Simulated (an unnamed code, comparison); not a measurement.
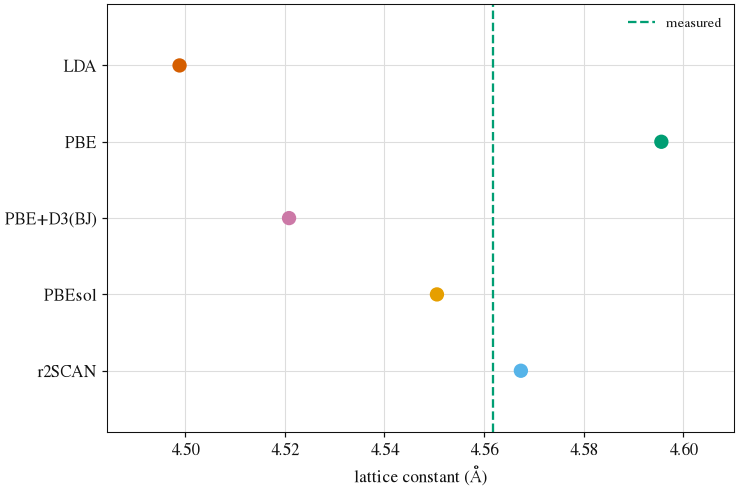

**Figure.** Lattice constant a (P-3m1, standard setting, hexagonal axes) by several levels of theory beside the measured value for Mg₃Sb₂ (trigonal CaAl2Si2-type), space group P-3m1 (No. 164).

The measurement: synchrotron powder XRD, Rietveld refinement; crushed Bridgman-grown crystals in quartz capillary under Ar.

Settings: LDA: 420 eV, k mesh 9×9×6, own relaxed cell; PBE: 420 eV, k mesh 9×9×6, own relaxed cell; PBE+D3(BJ): 420 eV, k mesh 9×9×6, own relaxed cell; PBEsol: 420 eV, k mesh 9×9×6, own relaxed cell; r2SCAN: 500 eV, k mesh 9×9×4, own relaxed cell.

The measured value is 4.56187 ± 0.00003 Å. Nearest: r2SCAN. From nearest to farthest: r2SCAN 4.567 (+0.1 %); PBEsol 4.551 (−0.2 %); PBE 4.596 (+0.7 %); PBE+D3(BJ) 4.521 (−0.9 %); LDA 4.499 (−1.4 %) (values in Å). The measurement lies within the span of the levels: LDA falls short and PBE overshoots, the usual pattern of over- and underbinding.

Calculation (unnamed code): density functional and related methods for the ideal system with static nuclei, beside a published experiment.

measurement temperature 299 K.

Keep in mind: about the measurement and the calculation: same cell edge of the same trigonal phase, measured at 299 K against static nuclei; runs made as convergence tests (coarser mesh, lower cutoff, thinner slab) are left out here.

Notes kept with the whole set of runs made for this paper; some concern runs or levels that aren't shown here:
- Warning in the output of PBE, cutoff lowered to 240 eV probe on 6×6×4, PBE, cutoff lowered to 240 eV relax on 9×9×6, PBE, cutoff lowered to 240 eV tight on 9×9×6: Warning: basis.ecutwfc = 240 eV is below the records' recommended 420 eV, and the density's cutoff is lower with it unless basis.ecutrho_ratio is high enough to keep the records' density cutoff: compare with a run at a higher cutoff
- Cells, moduli and phonons were computed without spin-orbit coupling.
- The levels marked 'coarse k mesh' or 'cutoff lowered' are unconverged on purpose, to show what the saving costs.
- The runs used are flagged as follows: the cutoff lies below the one recommended for the datasets (PBE, cutoff lowered to 240 eV probe on 6×6×4, PBE, cutoff lowered to 240 eV relax on 9×9×6, PBE, cutoff lowered to 240 eV tight on 9×9×6).
- A check of the database entry that serves as start cell says: differs from other determinations; not checked by hand. It is no reference to that extent; relaxed levels don't depend on it.
- Finished on this crystal but giving none of the quantities compared: Hartree-Fock.

Wall-clock times with 5 atoms in the input, where recorded: r2SCAN single point, 2.9 s on 4 threads; PBE single point (3 runs), 2.5 to 5.4 s each on 1 to 2 threads; r2SCAN cell relaxation (2 runs), 16 to 27 s each on 4 threads; PBEsol cell relaxation, 32 s on 2 threads; PBE cell relaxation (6 runs), 13 s to 3 min each on 1 to 2 threads; PBE+D3(BJ) cell relaxation, 57 s on 2 threads; LDA cell relaxation, 74 s on 2 threads. They ran on various Arm Neoverse and Intel Xeon processors (where recorded). Launch command of the longest: `dft run input.yaml --threads 1 --pin off --max-ram 2560MiB --backend cpu --events-out ev --progress --plain --runs-dir out`. This isn't a like-for-like benchmark. Some hosts were shared with other jobs. The unnamed code was a development build.
